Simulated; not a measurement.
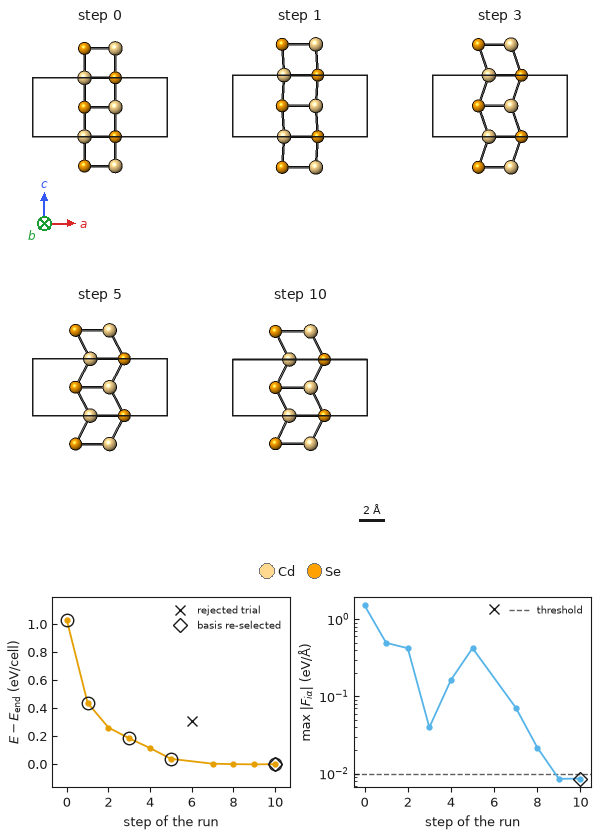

Frames of a relaxation of a wire of composition CdSe, marked on the history of the run. Style: ball-and-stick. Shown: the cell of the calculation, with the vacuum cut short, along the b axis.

Case: ladder chain of atoms.

The calculation used DFT PBE, scalar-relativistic, plane waves, PAW. (plane-wave cutoff 420 eV; k-point mesh 1 × 1 × 14; occupations gaussian; smearing width 0.05 eV; collinear spin; cell relaxed at fixed a, b, alpha, beta, gamma; force threshold 0.01 eV/Å; at most 45 steps)

**What happens along the run?**

After 8 accepted moves (10 points after the start) the energy has fallen by 1.031 eV per cell of the calculation. The largest force component goes from 1.5 to 0.0086 eV/Å. The line search rejected the trial step at point 6 of the run, counted from 0. At 1 point the geometry stayed and the basis and grid were re-selected for the new cell (energy shift of 1.2 meV per cell of the calculation at most each time). The largest moves relative to the structure's centre, 0.74 Å, are those of Se atoms. By element the largest moves are Se 0.74 Å, Cd 0.39 Å. Along the periodic axis the drawn cell goes c 4.830 → 4.611 Å (−4.5 %). Some distances before and after: Cd–Se 2.536 → 2.890 Å, Cd–Se 2.415 → 2.567 Å. Among the angles between lasting bonds that change: Cd–Se–Cd 180.0° → 127.8°, Se–Cd–Se 180.0° → 127.8°, Cd–Se–Cd 90.0° → 63.9°. The program noted that the starting moments weren't kept. Energy changes below include the shifts from bases selected anew. From step 0 to 1: Se atoms move most (0.19 Å), energy −0.592 eV per cell of the calculation. From step 1 to 3: Cd atoms move most (0.39 Å), energy −0.254 eV per cell of the calculation. From step 3 to 5: Se atoms move most (0.23 Å), energy −0.146 eV per cell of the calculation. From step 5 to 10: Cd atoms move most (0.08 Å), energy −38.2 meV per cell of the calculation.

```
step  E − E(0), meV/atom  largest force component, eV/Å                      note
   0                0.00                         1.5142                          
   1             -148.11                         0.4950                          
   2             -192.34                         0.4218                          
   3             -211.68                         0.0397                          
   4             -229.00                         0.1637                          
   5             -248.26                         0.4230                          
   6             -180.33                         1.3565                  rejected
   7             -256.93                         0.0718                          
   8             -257.74                         0.0218                          
   9             -258.11                         0.0086                          
  10             -257.81                         0.0086  same geometry, new basis
```

Timing: the PBE cell relaxation behind this (4 atoms in its input) needed 3.9 min on 2 threads of Arm Neoverse V1, with a peak memory of 0.91 GiB. Command: `dft run input.yaml --threads 2 --pin off --max-ram 5120MiB --backend cpu --events-out ev --progress --plain --runs-dir out`. The host was shared with other jobs. The program was a development build.
